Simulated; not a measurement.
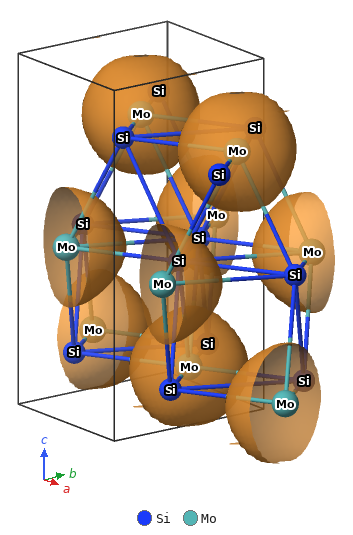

Figure 1: Si2Mo. Isosurface of the valence charge density (pseudo) at 0.5 e/Å³ (orange), seen slightly off an axis. Sticks mark near contacts.

Space group P6₂22; a cell that goes back to a database of computed crystals (as listed there, or changed since), not necessarily the ambient phase; computed without spin polarisation.

Theory: DFT PBEsol, scalar-relativistic, plane waves, PAW.

Core electrons are frozen (PAW), and the valence fields are smoothed inside the atomic spheres.

The calculation's input:

```
crystal:
  lattice:
    - [4.5854715599, 0.0, 0.0]
    - [-2.29273578, 3.9711348592, 0.0]
    - [0.0, 0.0, 6.5797601]
  atoms:
    - { symbol: Si, position: [0.16387298, 0.83612702, 0.83333333] }
    - { symbol: Si, position: [0.32774596, 0.16387298, 0.16666667] }
    - { symbol: Si, position: [0.83612702, 0.67225404, 0.5] }
    - { symbol: Si, position: [0.83612702, 0.16387298, 0.83333333] }
    - { symbol: Si, position: [0.67225404, 0.83612702, 0.16666667] }
    - { symbol: Si, position: [0.16387298, 0.32774596, 0.5] }
    - { symbol: Mo, position: [0.5, 0.0, 0.5] }
    - { symbol: Mo, position: [0.0, 0.5, 0.16666667] }
    - { symbol: Mo, position: [0.5, 0.5, 0.83333333] }
basis:
  ecutwfc: 420
kpoints:
  mp_grid: { grid: [12, 12, 6] }
hamiltonian:
  xc: pbesol
scf:
  occupations: { method: gaussian, width: 0.1 }
output:
  forces: true
  stress: true
  eigenvalues: true
  write_density: true
  write_potential: true
  elf: true
  volumetric_format: npy
relax:
  adjacent_minimum: "off"
  f_tol: 0.005
  max_steps: 80
  cell: { stress_tol: 0.05 }
```

Command:

```sh
dft run input.yaml --threads 2 --pin off --max-ram 5120MiB --backend cpu --events-out ev --progress --plain --runs-dir out
```

Below, planes, directions and counts refer to the conventional cell (a = 4.57 Å, b = 4.57 Å, c = 6.57 Å, α = 90.00°, β = 90.00°, γ = 120.00°).

The fields are those of the run's last geometry, not of the input's.

Which contacts does the surface bridge?

At this value the density breaks into separate islands; it holds about 50 % of the electrons treated as valence (semicore included). It bridges none of the near contacts. It is pinched off along the sampled Si–Si (2.55 Å), Si–Mo (2.56 Å), Si–Si (2.60 Å) and Si–Mo (2.63 Å) contacts. On the grid the lowest density along these lines, outside the cores, is 0.38 e/Å³ (Si–Si, 2.55 Å), 0.42 e/Å³ (Si–Mo, 2.56 Å), 0.34 e/Å³ (Si–Si, 2.60 Å) and 0.39 e/Å³ (Si–Mo, 2.63 Å).

A run of the PBEsol cell relaxation behind this (9 atoms in its input) needed 66 s (wall time) on 2 threads of Intel Xeon Platinum 8375C (Ice Lake), with a peak memory of 0.62 GiB. The host was shared, and the program was a development build.
